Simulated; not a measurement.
# Single-point calculation of SnPbTeSe

System: SnPbTeSe (R3m, 4 atoms in the cell).
Method: DFT PBEsol, spin-orbit coupling, plane waves, PAW.

The structure derives from a Materials Project entry. It belongs to a series of runs on one base structure; here: spin-orbit coupling: topological invariants. Figures and captions count atoms from 1; the log counts them from 0 in places.

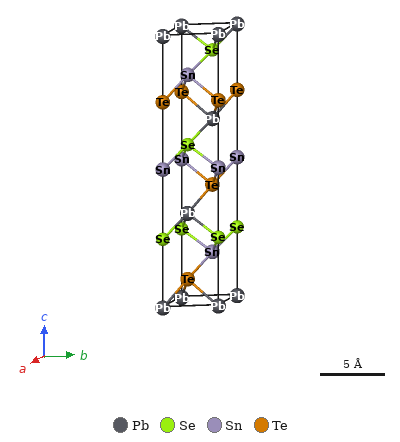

**Figure 1.** The structure as given in the input (ball-and-stick view of the cell 3 times as large as that of the calculation, set on its symmetry axes, seen slightly off an axis).

**Input file**
```yaml
crystal:
  lattice:
    - [2.2369309087, 1.2914926623, 7.3073083678]
    - [-2.2369309087, 1.2914926623, 7.3073083678]
    - [0.0, -2.5829853246, 7.3073083678]
  atoms:
    - { symbol: Pb, position: [0.005256, 0.005256, 0.005256] }
    - { symbol: Se, position: [0.751976, 0.751976, 0.751976] }
    - { symbol: Sn, position: [0.495274, 0.495274, 0.495274] }
    - { symbol: Te, position: [0.247494, 0.247494, 0.247494] }
basis:
  ecutwfc: 420
  ecutrho_ratio: 4
kpoints:
  mp_grid: { grid: [6, 6, 6] }
hamiltonian:
  xc: pbesol
scf:
  occupations: { method: gaussian, width: 0.05 }
output:
  forces: true
  stress: true
  eigenvalues: true
  populations: true
  topological_invariants: true
magnetization:
  noncollinear: true
  spin_orbit: true
```

Run as:
```bash
dft run input.yaml --threads 8 --pin off --max-ram 15360MiB --backend cpu --events-out ev --progress --plain --runs-dir out
```

**What the program printed**
```
basis.fft_grid_basis auto: the FFT boxes are laid along the combinations [[1, 0, -1], [0, 1, -1], [0, 0, 1]] of the cell's own vectors, 4.474, 4.474 and 7.750 Å long. The dense box has 30×30×54 points. Along the cell's own vectors, as sized, it would have 54×54×54, 3.24 times as many. Of the 6 symmetry operations that the crystal satisfies within crystal.symmetry.tolerance (time reversal apart; of a slab, those that keep its plane) the dense box along the cell's own vectors carries 6, and the one as laid loses 4 of those. basis.fft_grid_basis: typed keeps the cell's own vectors: state it where this run's energies or levels are differenced outside the engine with another run's, or held beside a run that keeps those vectors.
band count auto-derived: 90 (N_el = 60.0; filled up to band 60; 72 without output.topological_invariants, output.pair_interaction, output.eigenstates.de_dk, output.active_space.bands or, under a hybrid functional, output.transmission)
Engine: dft, aarch64-unknown-linux-gnu
Pseudopotentials: kind: paw_fr
Pseudopotential: Pb, paw_fr, valence charge 14, recommended cutoff 420 eV (normal), Pb.paw#standard-fr
Pseudopotential: Se, paw_fr, valence charge 16, recommended cutoff 420 eV (normal), Se.paw#standard-fr
Pseudopotential: Sn, paw_fr, valence charge 14, recommended cutoff 420 eV (normal), Sn.paw#standard-fr
Pseudopotential: Te, paw_fr, valence charge 16, recommended cutoff 420 eV (normal), Te.paw#standard-fr
Functional definition: PBEsol
  exchange = pbesol_x
  correlation = pbesol_c
non-collinear run that drives no moment, with spin-orbit: no starting moment large enough to seed its density (crystal.atoms[].spin), no starting occupations that ask for one, no magnetisation constraint and no magnetic field, so the semilocal B_xc is pinned to zero
Crystal: 4 atoms, lattice volume = 126.664 Å³
Basis set: ecut = 420 eV, 2467 PW (Γ), FFT grids on a1−a3, a2−a3, a3, exchange–correlation on 60×60×108 points (8 copies of the dense FFT grid, shifted against one another)
Bands: 90, of which v1, the nominal top of the filled ones, is band 60 counted from 1 (59 counted from 0)
Symmetry: 6 space group operations + 6 with time reversal
Magnetic group: BNS 160.66 (UNI 1296), of the structure as read, at distance tolerance 5.0e-5 Å
k-points: 32 of 216 (time reversal used)
Projection manifold: j_resolved (fully-relativistic pseudo-atomic orbitals)
Non-local potential: Pb, projectors of the file, l = 0: 2, l = 1: 4, l = 2: 4, l = 3: 4
Non-local potential: Se, projectors of the file, l = 0: 2, l = 1: 4, l = 2: 6, l = 3: 2
Non-local potential: Sn, projectors of the file, l = 0: 2, l = 1: 4, l = 2: 4, l = 3: 4
Non-local potential: Te, projectors of the file, l = 0: 2, l = 1: 4, l = 2: 4, l = 3: 4
PAW form: soft (Blöchl's): semilocal exchange-correlation on the pseudo side does not see the compensation charge
PAW frozen core: Pb, regenerated for the run's functional, and the local potential with it (the file was generated under x = pbe(κ = 0.804, μ = 0.2195149727645171), c = pbe(β = 0.06672455060314922))
PAW frozen core: Se, regenerated for the run's functional, and the local potential with it (the file was generated under x = pbe(κ = 0.804, μ = 0.2195149727645171), c = pbe(β = 0.06672455060314922))
PAW frozen core: Sn, regenerated for the run's functional, and the local potential with it (the file was generated under x = pbe(κ = 0.804, μ = 0.2195149727645171), c = pbe(β = 0.06672455060314922))
PAW frozen core: Te, regenerated for the run's functional, and the local potential with it (the file was generated under x = pbe(κ = 0.804, μ = 0.2195149727645171), c = pbe(β = 0.06672455060314922))
PAW one-centre angular grid: Pb, 590 points (default); XC on 96 Gauss nodes
PAW one-centre angular grid: Se, 590 points (default); XC on 96 Gauss nodes
PAW one-centre angular grid: Sn, 590 points (default); XC on 64 Gauss nodes
PAW one-centre angular grid: Te, 590 points (default); XC on 64 Gauss nodes
Initial density: superposition of atomic densities (chi_scale 0.1, normalization cell, long waves kept (reshape's long-wave potential 0.19 eV rms))
Initial wavefunctions: pseudopotential atomic-orbital guess
Functional: x = pbesol(κ = 0.804, μ = 0.12345679012345678), c = pbesol(β = 0.046)
SCF iter   1: F=—  HF=-30075.917102 eV  |F-HF|=—  |Δ(HF+E_count)|=         —  Δρ=3.12e-2  dr2=6.94e0  dr2_m=0.00e0 (ungated)  ethr=3.10e-3  |M|=0.00e0 ∫|m|=0.00e0 μB  |m|>n=0.0e0 m-floor=0.0e0 τ_xc=0.0e0  β_m=0.30  ⟨swp⟩=7.7  Hψ=14583  notcnv=0  defer=464
preconditioner: auto → Resta (q_TF=auto, 2.409 Å⁻¹)  ε∞=2.5  [insulator: Δε(μ)=0.097 eV  Ē_g=14.820 eV  σ=0.050 eV  W_gap=0.83  n_scr=28 (ndim 8)  ℏωp=18.1 eV  f_vac=0.001  D(μ)=0.24/eV (n_scr^D=0)  ε∞_Penn≈2.5]
spin=Noncollinear: Resta preconditioning applied to the charge; magnetization (m_x, m_y, m_z) channels mix plain (no charge-response kernel on spin).
SCF iter   2: F=—  HF=-30074.667389 eV  |F-HF|=—  |Δ(HF+E_count)|=    1.25e0  Δρ=1.41e-2  dr2=7.23e-1  dr2_m=0.00e0 (ungated)  ethr=3.10e-3  |M|=0.00e0 ∫|m|=0.00e0 μB  |m|>n=0.0e0 m-floor=0.0e0 τ_xc=0.0e0  β_m=0.36  ⟨swp⟩=2.5  Hψ=3561  notcnv=0  defer=768
preconditioner: auto → Kerker (q_TF=auto, 2.409 Å⁻¹)  [metal: Δε(μ)=0.018 eV  Ē_g=15.141 eV  σ=0.050 eV  W_gap=0.19  n_scr=28 (ndim 8)  ℏωp=18.1 eV  f_vac=0.002  D(μ)=0.71/eV (n_scr^D=2)]
spin=Noncollinear: Kerker preconditioning applied to the charge; magnetization (m_x, m_y, m_z) channels mix plain (no charge-response kernel on spin).
SCF iter   3: F=—  HF=-30074.514776 eV  |F-HF|=—  |Δ(HF+E_count)|=   1.53e-1  Δρ=8.51e-3  dr2=1.14e-1  dr2_m=0.00e0 (ungated)  ethr=1.20e-3  |M|=0.00e0 ∫|m|=0.00e0 μB  |m|>n=0.0e0 m-floor=0.0e0 τ_xc=0.0e0  β_m=0.62  ⟨swp⟩=2.1  Hψ=2701  notcnv=0  defer=772
SCF iter   4: F=—  HF=-30074.485235 eV  |F-HF|=—  |Δ(HF+E_count)|=   2.95e-2  Δρ=2.32e-3  dr2=1.33e-2  dr2_m=0.00e0 (ungated)  ethr=1.89e-4  |M|=0.00e0 ∫|m|=0.00e0 μB  |m|>n=0.0e0 m-floor=0.0e0 τ_xc=0.0e0  β_m=0.64  ⟨swp⟩=2.7  Hψ=3487  notcnv=0  defer=774
SCF iter   5: F=—  HF=-30074.484145 eV  |F-HF|=—  |Δ(HF+E_count)|=   1.09e-3  Δρ=8.18e-4  dr2=9.63e-4  dr2_m=0.00e0 (ungated)  ethr=2.22e-5  |M|=0.00e0 ∫|m|=0.00e0 μB  |m|>n=0.0e0 m-floor=0.0e0 τ_xc=0.0e0  β_m=0.79  ⟨swp⟩=2.0  Hψ=2558  notcnv=0  defer=774
SCF iter   6: F=—  HF=-30074.484484 eV  |F-HF|=—  |Δ(HF+E_count)|=   3.39e-4  Δρ=2.46e-4  dr2=9.41e-5  dr2_m=0.00e0 (ungated)  ethr=1.60e-6  |M|=0.00e0 ∫|m|=0.00e0 μB  |m|>n=0.0e0 m-floor=0.0e0 τ_xc=0.0e0  β_m=0.86  ⟨swp⟩=2.0  Hψ=3854  notcnv=0  defer=774
SCF iter   7: F=—  HF=-30074.484546 eV  |F-HF|=—  |Δ(HF+E_count)|=   6.17e-5  Δρ=8.14e-5  dr2=1.67e-5  dr2_m=0.00e0 (ungated)  ethr=1.57e-7  |M|=0.00e0 ∫|m|=0.00e0 μB  |m|>n=0.0e0 m-floor=0.0e0 τ_xc=0.0e0  β_m=0.93  ⟨swp⟩=2.0  Hψ=4142  notcnv=0  defer=774
SCF iter   8: F=—  HF=-30074.484555 eV  |F-HF|=—  |Δ(HF+E_count)|=   8.95e-6  Δρ=2.83e-5  dr2=2.23e-6  dr2_m=0.00e0 (ungated)  ethr=2.79e-8  |M|=0.00e0 ∫|m|=0.00e0 μB  |m|>n=0.0e0 m-floor=0.0e0 τ_xc=0.0e0  β_m=0.95  ⟨swp⟩=2.0  Hψ=2682  notcnv=0  defer=774
SCF iter   9: F=—  HF=-30074.484555 eV  |F-HF|=—  |Δ(HF+E_count)|=   3.55e-7  Δρ=9.94e-6  dr2=3.36e-7  dr2_m=0.00e0 (ungated)  ethr=3.72e-9  |M|=0.00e0 ∫|m|=0.00e0 μB  |m|>n=0.0e0 m-floor=0.0e0 τ_xc=0.0e0  β_m=0.97  ⟨swp⟩=2.1  Hψ=3706  notcnv=0  defer=774
SCF iter  10: F=-30074.484555 eV  HF=-30074.484555 eV  |F-HF|=2.14e-8  |Δ(HF+E_count)|=   1.18e-8  Δρ=3.26e-6  dr2=4.39e-8  dr2_m=0.00e0 (ungated)  ethr=1.67e-10  |M|=0.00e0 ∫|m|=0.00e0 μB  |m|>n=0.0e0 m-floor=0.0e0 τ_xc=0.0e0  ⟨swp⟩=14.3  Hψ=18833  notcnv=0
Converged-ψ floor refinement (derivative, response, wavefunction or occupation consumer): ⟨swp⟩=9.0  Hψ=21368  notcnv=0
SCF 1 converged in 10 iterations: F = -30074.484555 eV  dr2 = 4.39e-8
  greatest PAW one-centre occupation: 0.999 electrons in one spin orbital (limit 2), on the Se atom at site 1 (counted from 0), in its partial waves of l = 2
```

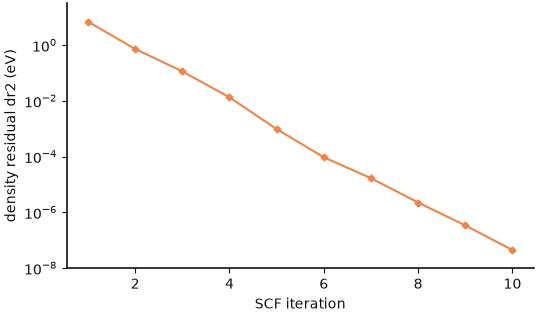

**Figure 2.** Convergence of the self-consistent field: density residual dr2 against the SCF iteration. The residual falls at every step.

```
NSCF: frozen V_eff on 28 k-points
SCF converged after 10 iterations
Magnetization: |M| = 0.0000 μB,  M = (+0.0000, +0.0000, +0.0000) μB
Absolute magnetization: 0.0000 μB (∫|m|)
  site 0: m = (+0.0000, +0.0000, +0.0000) μB, |m| = 0.0000 μB  (R = 1.29 Å)
  site 1: m = (+0.0000, +0.0000, +0.0000) μB, |m| = 0.0000 μB  (R = 1.27 Å)
  site 2: m = (+0.0000, +0.0000, +0.0000) μB, |m| = 0.0000 μB  (R = 1.27 Å)
  site 3: m = (+0.0000, +0.0000, +0.0000) μB, |m| = 0.0000 μB  (R = 1.32 Å)
Free energy (F): -30074.484555 eV
Harris-Foulkes:  -30074.484555 eV  (|F-HF|=2.14e-8)
Internal energy: -30074.484347 eV  (E = F + TS)
E sigma→0 (E₀):  -30074.484451 eV
Entropy (-TS):   -0.000208 eV (-0.052 meV/atom)
Fermi energy:    8.283418 eV
--- Per-component energies (eV) ---
  E_band       = -828.170255
  E_kinetic    = 770.782734
  E_local      = -5886.011005  (includes V_loc(G=0)·N_el)
  E_nonlocal   = -577.792484
  E_hartree    = 3071.054203
  E_xc         = -825.029412
  E_vxc        = -431.215527  (∫ρ·V_xc dr)
  E_paw        = -20812.901517  (= ΣΔE_a)
  E_vpaw       = -846.043793  (= ΣTr[D̂ρ^β])
  E_aug_tail   = -0.000737  (compensation charges beyond the density's cutoff)
  E_ewald      = -5816.339411
  E_core_change = 1.753283  (= ΣΔE_core)
  E_smearing   = -0.000208  (= −TS)
  E_closure    = -0.000000  (closes the sum)
  Σ components = -30074.484555   (vs F -30074.484555, Δ=0.00e0)
--- Forces (eV/Å), atoms counted from 1 ---
  atom   1  Pb     0.00000000     0.00000000     0.06476980
  atom   2  Se     0.00000000     0.00000000     0.08226216
  atom   3  Sn     0.00000000    -0.00000000    -0.07852286
  atom   4  Te     0.00000000    -0.00000000    -0.06838672
  max |Σ_I F_I| component: 1.22e-4 eV/Å
--- Stress (GPa, compression-positive) ---
       -2.996680       0.000000      -0.000000
        0.000000      -2.996680      -0.000000
       -0.000000      -0.000000      -2.970567
  P = ⅓ Tr σ = -2.9880 GPa (-29.880 kbar)
--- Band table (eV; the first three rows and the last of 32) ---
  k-point 0: bands = ["-39.7411", "-39.7411", "-39.7310", "-39.7310", "-38.8486", "-38.8486", "-38.8402", "-38.8402", "-38.8353", "-38.8353", "-29.0154", "-29.0154", "-29.0062", "-29.0062", "-27.5477", "-27.5477", "-27.5449", "-27.5449", "-27.5356", "-27.5356", "-13.8025", "-13.8025", "-13.8012", "-13.8012", "-12.7630", "-12.7630", "-12.7595", "-12.7595", "-12.7580", "-12.7580", "-9.9566", "-9.9566", "-9.9496", "-9.9496", "-7.3896", "-7.3896", "-7.3746", "-7.3746", "-7.3691", "-7.3691", "-4.8278", "-4.8278", "-3.1092", "-3.1092", "-0.0080", "-0.0080", "2.7959", "2.7959", "5.9564", "5.9564", "6.4572", "6.4572", "6.4954", "6.4954", "6.9116", "6.9116", "7.3514", "7.3514", "8.2452", "8.2452", "8.3585", "8.3585", "9.2206", "9.2206", "9.7573", "9.7573", "11.1825", "11.1825", "12.6944", "12.6944", "12.7082", "12.7082", "13.9614", "13.9614", "13.9821", "13.9821", "14.0602", "14.0602", "15.8090", "15.8090", "16.0354", "16.0354", "16.2167", "16.2167", "16.2381", "16.2381", "16.2944", "16.2944", "17.6354", "17.6354"]
  k-point 1: bands = ["-39.7411", "-39.7411", "-39.7310", "-39.7310", "-38.8486", "-38.8486", "-38.8402", "-38.8402", "-38.8353", "-38.8353", "-29.0154", "-29.0154", "-29.0061", "-29.0061", "-27.5476", "-27.5476", "-27.5449", "-27.5449", "-27.5355", "-27.5355", "-13.8022", "-13.8022", "-13.8013", "-13.8012", "-12.7629", "-12.7628", "-12.7601", "-12.7601", "-12.7573", "-12.7573", "-9.9561", "-9.9560", "-9.9505", "-9.9500", "-7.3928", "-7.3913", "-7.3785", "-7.3783", "-7.3669", "-7.3668", "-4.6858", "-4.6829", "-2.9824", "-2.9777", "0.1554", "0.1578", "2.2400", "2.2572", "5.2739", "5.2756", "5.9357", "5.9474", "6.2745", "6.2849", "6.6732", "6.7098", "7.1225", "7.1362", "7.4719", "7.4873", "9.3292", "9.4339", "9.9445", "10.1437", "10.2743", "10.3281", "11.3611", "11.4378", "11.8242", "11.8837", "12.2986", "12.3063", "13.3889", "13.3956", "14.6656", "14.7005", "14.8856", "14.8958", "15.4802", "15.4953", "16.2351", "16.3238", "16.7556", "16.8068", "16.8562", "16.8698", "16.9774", "16.9957", "17.4207", "17.4257"]
  k-point 2: bands = ["-39.7411", "-39.7411", "-39.7310", "-39.7310", "-38.8486", "-38.8486", "-38.8402", "-38.8402", "-38.8353", "-38.8353", "-29.0154", "-29.0154", "-29.0060", "-29.0060", "-27.5475", "-27.5475", "-27.5449", "-27.5449", "-27.5352", "-27.5352", "-13.8023", "-13.8022", "-13.8007", "-13.8007", "-12.7642", "-12.7641", "-12.7602", "-12.7602", "-12.7553", "-12.7552", "-9.9563", "-9.9559", "-9.9504", "-9.9502", "-7.4062", "-7.4049", "-7.3788", "-7.3787", "-7.3604", "-7.3602", "-4.3557", "-4.3514", "-2.6736", "-2.6666", "0.3014", "0.3074", "1.5056", "1.5206", "4.0641", "4.0698", "5.5922", "5.6051", "5.8041", "5.8743", "6.1846", "6.2200", "6.4682", "6.4759", "6.9773", "6.9898", "9.7349", "9.8730", "10.4694", "10.6534", "11.0946", "11.1376", "11.2607", "11.3019", "11.9468", "11.9577", "13.0149", "13.0450", "13.2378", "13.2544", "14.3720", "14.3732", "16.1675", "16.2145", "16.6471", "16.6639", "16.7908", "16.8198", "17.0498", "17.0554", "18.0443", "18.0536", "18.3736", "18.3738", "18.9407", "18.9521"]
  k-point 31: bands = ["-39.7411", "-39.7411", "-39.7310", "-39.7310", "-38.8486", "-38.8486", "-38.8402", "-38.8402", "-38.8353", "-38.8353", "-29.0154", "-29.0154", "-29.0062", "-29.0062", "-27.5477", "-27.5477", "-27.5449", "-27.5449", "-27.5356", "-27.5356", "-13.8025", "-13.8025", "-13.8012", "-13.8012", "-12.7630", "-12.7630", "-12.7595", "-12.7595", "-12.7580", "-12.7580", "-9.9567", "-9.9567", "-9.9496", "-9.9496", "-7.3896", "-7.3896", "-7.3746", "-7.3746", "-7.3690", "-7.3690", "-4.7323", "-4.7323", "-3.3841", "-3.3841", "0.7473", "0.7473", "1.9923", "1.9923", "6.1029", "6.1029", "6.4524", "6.4524", "6.4561", "6.4561", "7.2635", "7.2635", "7.3454", "7.3454", "7.4457", "7.4457", "9.4802", "9.4802", "9.8612", "9.8612", "10.4021", "10.4021", "10.6557", "10.6557", "10.9330", "10.9330", "11.2117", "11.2117", "13.8706", "13.8706", "14.3906", "14.3906", "14.9212", "14.9212", "14.9543", "14.9543", "15.4551", "15.4551", "15.5129", "15.5129", "18.1201", "18.1201", "18.4951", "18.4951", "18.8300", "18.8300"]
--- Löwdin populations: 4 sites ---
  site symbol       q [e]
     0     Pb     13.7349
     1     Se     16.3219
     2     Sn     13.7309
     3     Te     16.1040
  spilling = 0.001804 (of n_electrons = 60.000000)
--- Topological invariants of the lowest 60 bands, as many as the electrons (of this functional, at the state reached) ---
  Z2 = 0;(000)
  bands 60 and 61 are separated throughout the zone, as estimated from the states at the SCF's k-points
  smallest direct gap kept (no minimum is searched for): 0.1078 eV, known to 1.0e-3 eV, at k = (0.0026, 0.0052, 0.9974) in reciprocal vectors
  plane       ν
  k1 = 0      0
  k1 = 1/2    0
  k2 = 0      0
  k2 = 1/2    0
  k3 = 0      0
  k3 = 1/2    0
```

**File populations.tsv**
```
# site	symbol	l	j	q
# orbitals = lowdin
# n_electrons = 60.000000
# spilling = 0.001804
0	Pb	0_6S	0.5	1.934881
0	Pb	1_6P	0.5	0.763445
0	Pb	1_6P	1.5	1.039590
0	Pb	2_5D	1.5	3.999002
0	Pb	2_5D	2.5	5.997976
1	Se	0_4S	0.5	1.850869
1	Se	1_4P	0.5	1.533070
1	Se	1_4P	1.5	2.938324
1	Se	2_3D	1.5	3.999856
1	Se	2_3D	2.5	5.999816
2	Sn	0_5S	0.5	1.890444
2	Sn	1_5P	0.5	0.669008
2	Sn	1_5P	1.5	1.172693
2	Sn	2_4D	1.5	3.999507
2	Sn	2_4D	2.5	5.999272
3	Te	0_5S	0.5	1.803627
3	Te	1_5P	0.5	1.521155
3	Te	1_5P	1.5	2.780919
3	Te	2_4D	1.5	3.999301
3	Te	2_4D	2.5	5.998998
```

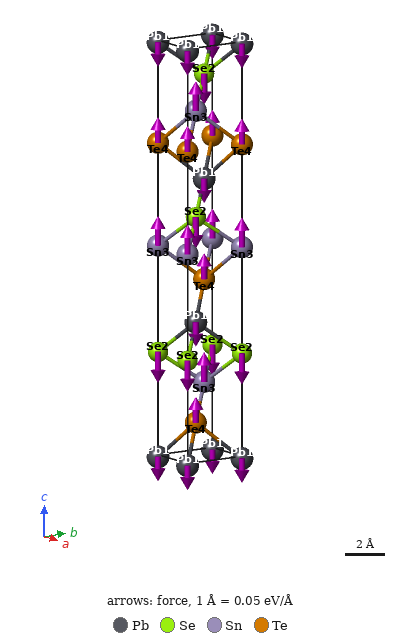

**Figure 3.** Forces on the atoms as pink arrows (ball-and-stick view of the cell 3 times as large as that of the calculation, set on its symmetry axes, seen slightly off an axis; atoms are numbered from 1 in the order of the input). The largest act on Se2 (0.08 eV/Å); Sn3 (0.08 eV/Å); Te4 (0.07 eV/Å); Pb1 (0.06 eV/Å). The geometry is not a stationary point of this energy.

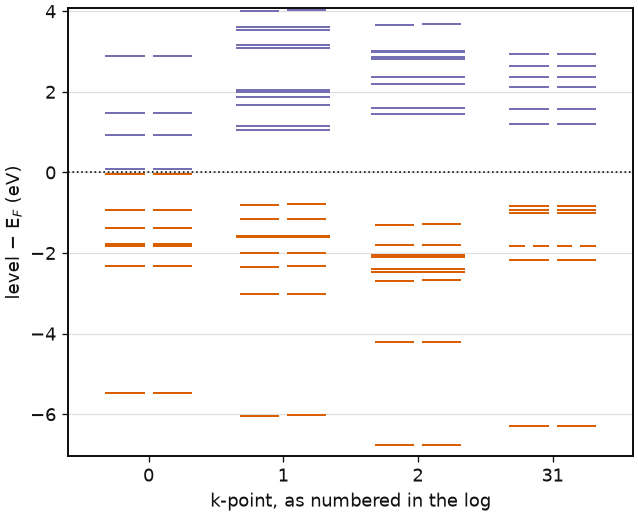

**Figure 4.** Kohn–Sham levels near the Fermi level (dotted) at the few k-points that the log prints; levels within 0.02 eV of each other stand side by side. Among these points the highest filled and lowest empty levels are 0.11 eV apart; the gap on the full mesh, 0.10 eV, has an edge at a point that isn't printed.

**Results in brief**

- outcome: converged
- space group (tolerance 0.01 Å): R3m (160)
- electrons treated: 60
- free energy: −30074.4846 eV
- Fermi energy: 8.283 eV
- gap on the k-point mesh: 0.10 eV
- net moment of the cell: 0.00 μB
- integrated absolute moment: 0.00 μB
- pressure: −2.99 GPa
- largest force (length of the vector): 0.082 eV/Å
- hardware: 8 threads of Arm Neoverse V2, 24 GiB of memory available, shared host
- wall time: 3.3 min (CPU time 23 min)
- peak memory: 3.1 GiB
